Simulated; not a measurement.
# Run report: Ga8GeN8, geometry relaxation (part 3 of 4)

Ga8GeN8 (defect cell, 17 atoms in the cell); DFT PBE, scalar-relativistic, plane waves, PAW, PAW set soft_1, no spin polarisation; cutoff 420 eV, 2×3×3 k-mesh, Fermi–Dirac smearing of 0.1 eV. The structure derives from a Materials Project entry. It belongs to a series of runs on one base structure; here: start relaxed.

Geometry of the input (Å; fractional positions):
```
-3.1889  -5.5234  0.0000
4.7834  -2.7617  0.0000
0.0000  0.0000  5.1924
Ga 0.5000  0.6667  0.4991
Ga 0.5000  0.3333  0.9991
N  0.5000  0.6667  0.8759
N  0.5000  0.3333  0.3759
Ga 0.2500  0.1667  0.4991
Ga 0.2500  0.8333  0.9991
N  0.2500  0.1667  0.8759
N  0.2500  0.8333  0.3759
Ga -0.0000  0.6667  0.4991
Ga -0.0000  0.3333  0.9991
N  -0.0000  0.6667  0.8759
N  -0.0000  0.3333  0.3759
Ga 0.7500  0.1667  0.4991
Ga 0.7500  0.8333  0.9991
N  0.7500  0.1667  0.8759
N  0.7500  0.8333  0.3759
Ge 0.0005  -0.0023  0.6916
```

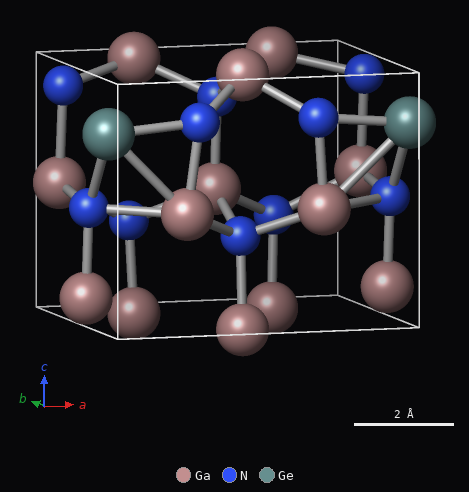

Fig. 1: The geometry at step 10 of the log (ball-and-stick view of the cell of the calculation, seen slightly off an axis).

Trajectory as extended XYZ, continued:
```
17
Lattice="-3.1889 -5.5234 0.0000 4.7834 -2.7617 0.0000 0.0000 0.0000 5.1924" Properties=species:S:1:pos:R:3:forces:R:3 step=4 energy=-37626.94010
Ga    1.6150   -4.6152    2.5953   -0.0135   0.0087   0.0015
Ga    0.0969   -3.7381    5.1921   -0.1613   0.0931  -0.1353
N     1.5971   -4.6048    4.4740   -0.1927   0.1113   0.1682
N     0.0805   -3.7296    1.8996    0.1548  -0.0899  -0.2723
Ga   -0.0200   -1.9610    2.4803    0.0431   0.5431   0.3102
Ga    3.0708   -3.7572    5.2575    0.3923   0.0286  -0.0221
N    -0.0997   -2.0222    4.5310   -0.1334  -0.0505  -0.5234
N     3.1486   -3.7440    1.9227   -0.0022   0.0878   0.0477
Ga    3.1466   -1.8166    2.4546    0.4079  -0.2381   0.2126
Ga    1.5772   -0.9096    5.2780   -0.0567   0.0328   0.1353
N     3.0761   -1.7757    4.5741   -0.3339   0.1921  -0.2555
N     1.5904   -0.9186    1.9559   -0.0261   0.0160   0.0454
Ga   -1.5016   -4.5261    2.4815   -0.4446  -0.3088   0.3054
Ga    1.6008   -6.3052    5.2570    0.1694  -0.3499  -0.0181
N    -1.4874   -4.4252    4.5310   -0.0229   0.1392  -0.5210
N     1.6276   -6.3788    1.9225   -0.0771  -0.0407   0.0465
Ge    0.0019   -0.0024    3.8996    0.2972  -0.1747   0.4744
17
Lattice="-3.1889 -5.5234 0.0000 4.7834 -2.7617 0.0000 0.0000 0.0000 5.1924" Properties=species:S:1:pos:R:3:forces:R:3 step=5 energy=-37627.07621
Ga    1.6036   -4.6086    2.6042   -0.0479   0.0286  -0.0907
Ga    0.0845   -3.7309    5.1779    0.0639  -0.0381   0.3307
N     1.5780   -4.5939    4.4821   -0.0026   0.0013   0.1593
N     0.0715   -3.7240    1.8803    0.1153  -0.0676  -0.3078
Ga   -0.0044   -1.9220    2.4590   -0.0480   0.1320   0.5674
Ga    3.0696   -3.7703    5.2663   -0.0582  -0.0485  -0.1612
N    -0.1718   -2.0844    4.4321    0.1075   0.9083  -0.5317
N     3.1561   -3.7572    1.9275   -0.0948   0.2712  -0.0867
Ga    3.2177   -1.8580    2.4557    0.3765  -0.2194   0.7233
Ga    1.5675   -0.9039    5.3116    0.8567  -0.4957   1.0216
N     3.0261   -1.7471    4.5458    0.0477  -0.0290  -0.2441
N     1.6360   -0.9450    1.9864    0.0504  -0.0253   0.0203
Ga   -1.5272   -4.5589    2.4599   -0.1363  -0.0255   0.5595
Ga    1.6112   -6.2977    5.2661    0.0097   0.0841  -0.1557
N    -1.4699   -4.3321    4.4324   -0.7238  -0.5476  -0.5284
N     1.6425   -6.3787    1.9274   -0.2799  -0.0524  -0.0875
Ge    0.0298   -0.0176    4.0922   -0.2342   0.1225  -1.1880
17
Lattice="-3.1889 -5.5234 0.0000 4.7834 -2.7617 0.0000 0.0000 0.0000 5.1924" Properties=species:S:1:pos:R:3:forces:R:3 step=6 energy=-37627.38700
Ga    1.5776   -4.5933    2.5724    0.1252  -0.0709  -0.1104
Ga    0.0350   -3.7025    5.1665   -0.0253   0.0150  -0.2167
N     1.5384   -4.5710    4.4628   -0.0680   0.0386   0.0261
N     0.0476   -3.7100    1.8474   -0.0136   0.0097  -0.0339
Ga   -0.0314   -1.9086    2.4591   -0.0516  -0.2004  -0.1697
Ga    3.0455   -3.7419    5.2223   -0.0289  -0.1109  -0.0175
N    -0.2037   -2.0497    4.3846   -0.4050   0.0908  -0.1989
N     3.1346   -3.7272    1.8898    0.0888  -0.1904   0.0783
Ga    3.2980   -1.9042    2.5721   -0.2251   0.1289  -0.1547
Ga    1.6552   -0.9553    5.4290    0.0238  -0.0131   0.5170
N     3.0676   -1.7716    4.5652    0.0592  -0.0346   0.2087
N     1.7025   -0.9828    2.0822   -0.3126   0.1796   0.2258
Ga   -1.5519   -4.5420    2.4593    0.1485   0.1436  -0.1682
Ga    1.5744   -6.2909    5.2222    0.0807   0.0838  -0.0166
N    -1.5155   -4.3229    4.3848   -0.2789   0.3043  -0.1971
N     1.6062   -6.3748    1.8899    0.2082   0.0183   0.0777
Ge    0.1407   -0.0817    4.0973    0.6753  -0.3928   0.1500
17
Lattice="-3.1889 -5.5234 0.0000 4.7834 -2.7617 0.0000 0.0000 0.0000 5.1924" Properties=species:S:1:pos:R:3:forces:R:3 step=7 energy=-37627.73171
Ga    1.5697   -4.5886    2.5323    0.1501  -0.0866   0.0017
Ga   -0.0139   -3.6742    5.1201    0.1078  -0.0594  -0.4701
N     1.4989   -4.5482    4.4291   -0.1496   0.0849   0.0113
N     0.0402   -3.7053    1.7874    0.0001   0.0014   0.2581
Ga   -0.0613   -1.9122    2.4330   -0.1738  -0.2847  -0.5160
Ga    3.0228   -3.7289    5.1842   -0.0846  -0.2106  -0.1321
N    -0.2895   -2.0423    4.2986   -0.5570   0.2579   0.3417
N     3.1298   -3.7173    1.8587    0.1394  -0.0696   0.0727
Ga    3.3643   -1.9426    2.6794   -0.1388   0.0824  -0.5990
Ga    1.7283   -0.9980    5.5994   -0.0200   0.0104  -0.0302
N     3.0982   -1.7897    4.6225    0.2356  -0.1307   0.6530
N     1.7313   -0.9992    2.2274   -0.2078   0.1193   0.5998
Ga   -1.5632   -4.5141    2.4328    0.1575   0.2924  -0.5072
Ga    1.5516   -6.2776    5.1844    0.1395   0.1773  -0.1345
N    -1.5643   -4.2535    4.2991   -0.5054   0.3544   0.3402
N     1.5955   -6.3753    1.8589    0.1284  -0.0875   0.0726
Ge    0.2825   -0.1634    4.1593    0.7775  -0.4505   0.0368
17
Lattice="-3.1889 -5.5234 0.0000 4.7834 -2.7617 0.0000 0.0000 0.0000 5.1924" Properties=species:S:1:pos:R:3:forces:R:3 step=8 energy=-37628.10576
Ga    1.5769   -4.5926    2.4941    0.0897  -0.0528   0.0300
Ga   -0.0670   -3.6434    5.0594    0.1589  -0.0920  -0.4285
N     1.4496   -4.5199    4.3867   -0.2769   0.1620   0.0691
N     0.0431   -3.7066    1.7381    0.0389  -0.0245   0.2129
Ga   -0.1124   -1.9329    2.3908   -0.0648  -0.0336  -0.2312
Ga    2.9991   -3.7264    5.1388   -0.1042  -0.1410  -0.0690
N    -0.3975   -2.0072    4.2527   -0.1225   0.0838   0.4286
N     3.1325   -3.7078    1.8203   -0.1346  -0.0641   0.1017
Ga    3.4244   -1.9770    2.7541    0.0618  -0.0348  -0.3909
Ga    1.8103   -1.0458    5.7662   -0.0496   0.0256  -0.4572
N     3.1697   -1.8308    4.7274    0.1090  -0.0568   0.1912
N     1.7346   -1.0009    2.4044   -0.1005   0.0577   0.5616
Ga   -1.5705   -4.4594    2.3909   -0.0051   0.0725  -0.2245
Ga    1.5375   -6.2583    5.1388    0.0750   0.1552  -0.0713
N    -1.6487   -4.1782    4.2535   -0.1430   0.0710   0.4334
N     1.5888   -6.3823    1.8204   -0.0106   0.1475   0.1022
Ge    0.4504   -0.2608    4.1704    0.4780  -0.2755  -0.2588
17
Lattice="-3.1889 -5.5234 0.0000 4.7834 -2.7617 0.0000 0.0000 0.0000 5.1924" Properties=species:S:1:pos:R:3:forces:R:3 step=9 energy=-37628.18308
Ga    1.5554   -4.5804    2.5026   -0.0298   0.0190  -0.0157
Ga   -0.0850   -3.6332    5.0422   -0.0051   0.0038   0.1107
N     1.4125   -4.4973    4.3828    0.0563  -0.0337   0.0788
N     0.0274   -3.6985    1.7405    0.0496  -0.0295   0.0049
Ga   -0.1363   -1.9272    2.3770    0.0543  -0.0415   0.0543
Ga    2.9786   -3.7384    5.1372    0.0424   0.0560  -0.0636
N    -0.4268   -1.9894    4.2740   -0.0067   0.1294  -0.0633
N     3.1024   -3.7176    1.8207    0.0358   0.0373  -0.0093
Ga    3.4655   -2.0006    2.7358   -0.0576   0.0374  -0.0579
Ga    1.8495   -1.0707    5.7604    0.1677  -0.0932   0.1945
N     3.2446   -1.8714    4.7361   -0.0963   0.0387   0.0722
N     1.7615   -1.0164    2.4479   -0.2593   0.1504  -0.0661
Ga   -1.5874   -4.4429    2.3790    0.0615  -0.0204   0.0535
Ga    1.5391   -6.2328    5.1384   -0.0274  -0.0638  -0.0613
N    -1.6799   -4.1620    4.2768   -0.0998  -0.0672  -0.0614
N     1.5830   -6.3518    1.8219   -0.0116  -0.0480  -0.0112
Ge    0.5168   -0.2997    4.1334    0.1256  -0.0745  -0.1603
17
Lattice="-3.1889 -5.5234 0.0000 4.7834 -2.7617 0.0000 0.0000 0.0000 5.1924" Properties=species:S:1:pos:R:3:forces:R:3 step=10 energy=-37628.16370 accepted=F
Ga    1.5708   -4.5889    2.5153    0.0503  -0.0248  -0.0093
Ga   -0.0786   -3.6368    5.0613    0.0260  -0.0006  -0.1488
N     1.4266   -4.5086    4.4067   -0.0747   0.0497  -0.2009
N     0.0455   -3.7084    1.7580   -0.1233   0.0776  -0.0899
Ga   -0.1331   -1.9316    2.3796   -0.2941  -0.1632  -0.1509
Ga    2.9943   -3.7290    5.1276    0.0746   0.0114   0.0072
N    -0.4179   -1.9935    4.2682   -0.0190  -0.0497   0.1032
N     3.1120   -3.7078    1.8166   -0.0868  -0.0470   0.0459
Ga    3.4272   -1.9777    2.7224    0.1921  -0.1235   0.2228
Ga    1.8570   -1.0668    5.7766   -0.2065   0.0933  -0.3818
N     3.2171   -1.8606    4.7266    0.1338  -0.0361  -0.0260
N     1.6940   -0.9768    2.4453    0.4196  -0.2406   0.2072
Ga   -1.5823   -4.4394    2.3832    0.0013   0.3264  -0.1506
Ga    1.5365   -6.2556    5.1277    0.0246  -0.0754   0.0018
N    -1.6707   -4.1699    4.2724    0.0124   0.0662   0.0872
N     1.5793   -6.3640    1.8164   -0.0116   0.0965   0.0593
Ge    0.5431   -0.3149    4.1030   -0.1187   0.0400   0.4236
17
Lattice="-3.1889 -5.5234 0.0000 4.7834 -2.7617 0.0000 0.0000 0.0000 5.1924" Properties=species:S:1:pos:R:3:forces:R:3 step=11 energy=-37628.19794
Ga    1.5569   -4.5807    2.4998   -0.0023   0.0039   0.0125
Ga   -0.0799   -3.6351    5.0409   -0.0003   0.0055  -0.0039
N     1.4202   -4.5034    4.3845    0.0056  -0.0046   0.0158
N     0.0325   -3.7002    1.7379   -0.0288   0.0160  -0.0165
Ga   -0.1495   -1.9321    2.3754    0.0027   0.0071  -0.0523
Ga    2.9876   -3.7323    5.1270    0.0242   0.0280   0.0026
N    -0.4244   -1.9896    4.2663    0.0162   0.0088   0.0299
N     3.1000   -3.7086    1.8159    0.0039  -0.0092  -0.0135
Ga    3.4592   -1.9954    2.7441    0.0113  -0.0116   0.0053
Ga    1.8552   -1.0753    5.7868   -0.0138   0.0045   0.0356
N     3.2312   -1.8654    4.7417   -0.0163   0.0186   0.0558
N     1.7344   -0.9988    2.4696    0.0061  -0.0016  -0.0284
Ga   -1.5877   -4.4274    2.3788   -0.0104  -0.0094  -0.0507
Ga    1.5388   -6.2465    5.1274   -0.0119  -0.0319   0.0070
N    -1.6757   -4.1678    4.2703   -0.0183  -0.0189   0.0531
N     1.5760   -6.3535    1.8168    0.0127   0.0020  -0.0153
Ge    0.5464   -0.3180    4.1236    0.0195  -0.0074  -0.0370
17
Lattice="-3.1889 -5.5234 0.0000 4.7834 -2.7617 0.0000 0.0000 0.0000 5.1924" Properties=species:S:1:pos:R:3:forces:R:3 step=12 energy=-37628.19837
Ga    1.5570   -4.5804    2.5001   -0.0119   0.0083   0.0139
Ga   -0.0776   -3.6362    5.0390   -0.0067   0.0047  -0.0455
N     1.4239   -4.5054    4.3860    0.0066  -0.0017   0.0059
N     0.0309   -3.6994    1.7353    0.0171  -0.0183   0.0255
Ga   -0.1520   -1.9328    2.3704   -0.0085   0.0082   0.0313
Ga    2.9923   -3.7302    5.1273   -0.0194   0.0065  -0.0192
N    -0.4199   -1.9877    4.2681   -0.0025  -0.0681  -0.0567
N     3.1003   -3.7078    1.8154   -0.0374  -0.0049   0.0142
Ga    3.4572   -1.9944    2.7460    0.0270  -0.0145   0.0468
Ga    1.8505   -1.0737    5.7892   -0.0348   0.0164  -0.0459
N     3.2285   -1.8629    4.7507   -0.0320   0.0168  -0.0328
N     1.7304   -0.9962    2.4685    0.0585  -0.0291   0.0567
Ga   -1.5888   -4.4250    2.3750   -0.0068   0.0063   0.0365
Ga    1.5394   -6.2509    5.1288   -0.0174   0.0194  -0.0170
N    -1.6761   -4.1734    4.2747    0.0628   0.0309  -0.0456
N     1.5757   -6.3538    1.8170   -0.0108   0.0328   0.0183
Ge    0.5491   -0.3199    4.1154    0.0160  -0.0137   0.0135
17
Lattice="-3.1889 -5.5234 0.0000 4.7834 -2.7617 0.0000 0.0000 0.0000 5.1924" Properties=species:S:1:pos:R:3:forces:R:3 step=13 energy=-37628.19953
Ga    1.5559   -4.5795    2.5002    0.0026  -0.0003  -0.0053
Ga   -0.0783   -3.6357    5.0361    0.0070   0.0010  -0.0109
N     1.4238   -4.5052    4.3858    0.0026  -0.0016  -0.0019
N     0.0307   -3.6996    1.7335    0.0087  -0.0113   0.0047
Ga   -0.1528   -1.9327    2.3682   -0.0271   0.0028  -0.0020
Ga    2.9920   -3.7284    5.1247    0.0080   0.0038   0.0067
N    -0.4222   -1.9895    4.2627    0.0173  -0.0043  -0.0080
N     3.0989   -3.7071    1.8143   -0.0209  -0.0021   0.0035
Ga    3.4617   -1.9968    2.7515    0.0250  -0.0113   0.0008
Ga    1.8493   -1.0737    5.7964   -0.0319   0.0120  -0.0315
N     3.2241   -1.8602    4.7529   -0.0091   0.0079  -0.0098
N     1.7345   -0.9981    2.4764    0.0326  -0.0127   0.0205
Ga   -1.5891   -4.4242    2.3743   -0.0108   0.0259   0.0048
Ga    1.5377   -6.2511    5.1270   -0.0014  -0.0064   0.0054
N    -1.6759   -4.1717    4.2712    0.0171  -0.0202  -0.0004
N     1.5749   -6.3526    1.8167   -0.0053   0.0159   0.0048
Ge    0.5558   -0.3242    4.1150   -0.0145   0.0009   0.0188
17
Lattice="-3.1889 -5.5234 0.0000 4.7834 -2.7617 0.0000 0.0000 0.0000 5.1924" Properties=species:S:1:pos:R:3:forces:R:3 step=14 energy=-37628.19999
Ga    1.5557   -4.5789    2.5003   -0.0028   0.0024  -0.0020
Ga   -0.0763   -3.6365    5.0349    0.0039   0.0049  -0.0082
N     1.4263   -4.5064    4.3860   -0.0031  -0.0010  -0.0036
N     0.0311   -3.7001    1.7330   -0.0062   0.0012  -0.0042
Ga   -0.1547   -1.9327    2.3667   -0.0117  -0.0016  -0.0130
Ga    2.9936   -3.7269    5.1238    0.0064   0.0036   0.0054
N    -0.4203   -1.9901    4.2605   -0.0056  -0.0191   0.0089
N     3.0972   -3.7063    1.8137   -0.0001  -0.0010   0.0013
Ga    3.4642   -1.9976    2.7528    0.0044  -0.0002  -0.0076
Ga    1.8444   -1.0726    5.7985   -0.0162   0.0029   0.0012
N     3.2190   -1.8569    4.7535    0.0093   0.0007   0.0119
N     1.7367   -0.9985    2.4789    0.0123   0.0014   0.0025
Ga   -1.5895   -4.4223    2.3747   -0.0006   0.0120  -0.0040
Ga    1.5374   -6.2530    5.1269   -0.0001  -0.0080   0.0026
N    -1.6741   -4.1750    4.2714    0.0149   0.0001   0.0199
N     1.5745   -6.3513    1.8169    0.0041  -0.0019   0.0013
Ge    0.5558   -0.3253    4.1144   -0.0089   0.0037  -0.0124
17
Lattice="-3.1889 -5.5234 0.0000 4.7834 -2.7617 0.0000 0.0000 0.0000 5.1924" Properties=species:S:1:pos:R:3:forces:R:3 step=15 energy=-37628.20025
Ga    1.5553   -4.5781    2.5003   -0.0022   0.0022   0.0025
Ga   -0.0734   -3.6377    5.0333    0.0117   0.0053  -0.0007
N     1.4292   -4.5083    4.3862   -0.0050  -0.0021  -0.0025
N     0.0312   -3.7001    1.7315   -0.0044   0.0008  -0.0025
Ga   -0.1572   -1.9330    2.3637   -0.0016   0.0007   0.0002
Ga    2.9957   -3.7256    5.1233    0.0031   0.0021  -0.0028
N    -0.4200   -1.9927    4.2581   -0.0068   0.0140  -0.0052
N     3.0957   -3.7051    1.8132    0.0069   0.0047   0.0024
Ga    3.4654   -1.9971    2.7543   -0.0093   0.0069  -0.0028
Ga    1.8381   -1.0717    5.8006   -0.0021  -0.0077   0.0019
N     3.2151   -1.8538    4.7569    0.0104   0.0009   0.0046
N     1.7377   -0.9972    2.4810    0.0099   0.0066  -0.0022
Ga   -1.5892   -4.4192    2.3753    0.0042   0.0010   0.0076
Ga    1.5382   -6.2556    5.1274   -0.0010  -0.0019  -0.0043
N    -1.6713   -4.1783    4.2733   -0.0116  -0.0160   0.0115
N     1.5748   -6.3501    1.8176    0.0047  -0.0097   0.0030
Ge    0.5558   -0.3267    4.1109   -0.0068  -0.0078  -0.0108
17
Lattice="-3.1889 -5.5234 0.0000 4.7834 -2.7617 0.0000 0.0000 0.0000 5.1924" Properties=species:S:1:pos:R:3:forces:R:3 step=16 energy=-37628.20047
Ga    1.5552   -4.5771    2.5003    0.0032  -0.0014  -0.0043
Ga   -0.0713   -3.6377    5.0319    0.0047   0.0111   0.0067
N     1.4308   -4.5095    4.3861   -0.0026  -0.0041   0.0030
N     0.0313   -3.6998    1.7305   -0.0018  -0.0031  -0.0017
Ga   -0.1587   -1.9326    2.3610    0.0028   0.0018  -0.0030
Ga    2.9967   -3.7243    5.1225   -0.0034  -0.0028   0.0026
N    -0.4210   -1.9937    4.2552   -0.0186  -0.0003  -0.0128
N     3.0951   -3.7033    1.8128    0.0012   0.0036  -0.0034
Ga    3.4658   -1.9959    2.7554   -0.0092   0.0089  -0.0028
Ga    1.8329   -1.0731    5.8012    0.0034  -0.0115   0.0058
N     3.2131   -1.8517    4.7592    0.0089   0.0032  -0.0039
N     1.7394   -0.9957    2.4819    0.0036   0.0165  -0.0029
Ga   -1.5881   -4.4172    2.3773    0.0064  -0.0059   0.0073
Ga    1.5388   -6.2574    5.1282    0.0007   0.0062   0.0012
N    -1.6698   -4.1826    4.2764   -0.0064  -0.0092   0.0147
N     1.5759   -6.3498    1.8189    0.0050  -0.0047  -0.0022
Ge    0.5547   -0.3287    4.1081    0.0021  -0.0082  -0.0043
```

The PBE relaxation behind this (17 atoms in its input) took 3.1 min on 2 threads of Intel Xeon Platinum 8488C (Sapphire Rapids), with a peak memory of 0.7 GiB. Launch command: `dft run input.yaml --threads 2 --pin off --max-ram 5120MiB --backend cpu --events-out ev --progress --plain --runs-dir out`. The host was shared, and the program was a development build.
